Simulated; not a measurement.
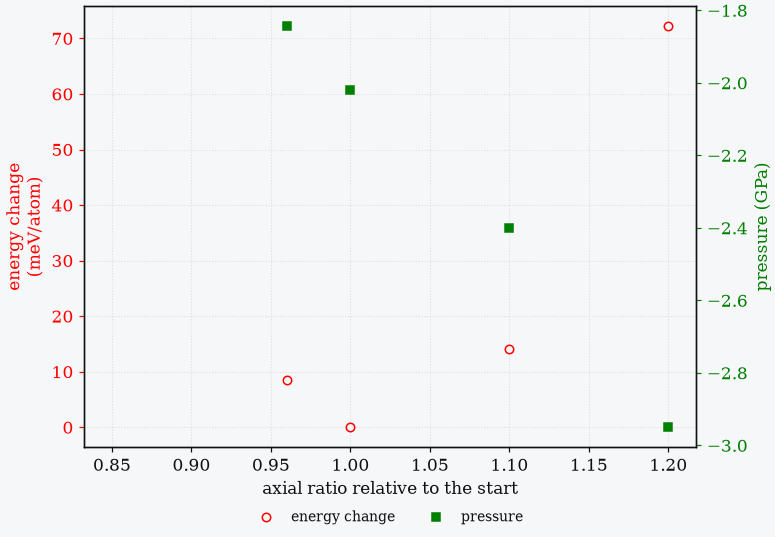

The plot gives the computed energy change and pressure against relative axial ratio for TiTe₂, space group P-3m1 (No. 164).

The given structure:
```xyz
3
Lattice="3.7770 0.0000 0.0000 -1.8885 3.2710 0.0000 0.0000 0.0000 6.4980" Properties=species:S:1:pos:R:3 pbc="T T T"
Ti    0.0000    0.0000    0.0000
Te    1.8885    1.0903    1.7077
Te    0.0000    2.1807    4.7903
```

How it was computed, with an electronic-structure code: deformation of a crystal at fixed volume, lengths along the axis scaled against those across it, fractional coordinates fixed, by plane-wave density functional theory with PAW datasets, free energies less that of the undisturbed cell, pressure positive in compression; scalar-relativistic. Level: PBE with D3(BJ), no spin polarisation.

wave cutoff 420 eV; k mesh 18×18×8; occupations Gaussian; smearing width 0.15 eV; k shift (0, 0, 0) (mesh steps); start as given; path axial; axis direction (0, 0, 1) (Cartesian unit vector).

The points at relative axial ratio 0.85 and 0.92 are left out of the plot. What values does the calculation give there?

```
axial ratio relative to the start  energy change (meV/atom)  pressure (GPa)
                             0.85                     81.70          -1.181
                             0.92                     25.71          -1.642
```

Limits of the calculation: reference crystal is not relaxed; the atomic fractions, and in a volume scan the shape, are frozen while scaling, which makes layered, chain and framework solids too stiff.

Timing: 6 of the runs behind this (PBE+D3(BJ) single point; inputs of 3 atoms) took 18 to 25 s of wall time each (median 19 s), on one thread (processor not recorded). Launch command: `dft run input.yaml --threads 1 --pin off --max-ram 1228MiB --backend cpu --events-out ev --progress --plain --runs-dir out`. The program was a development build.
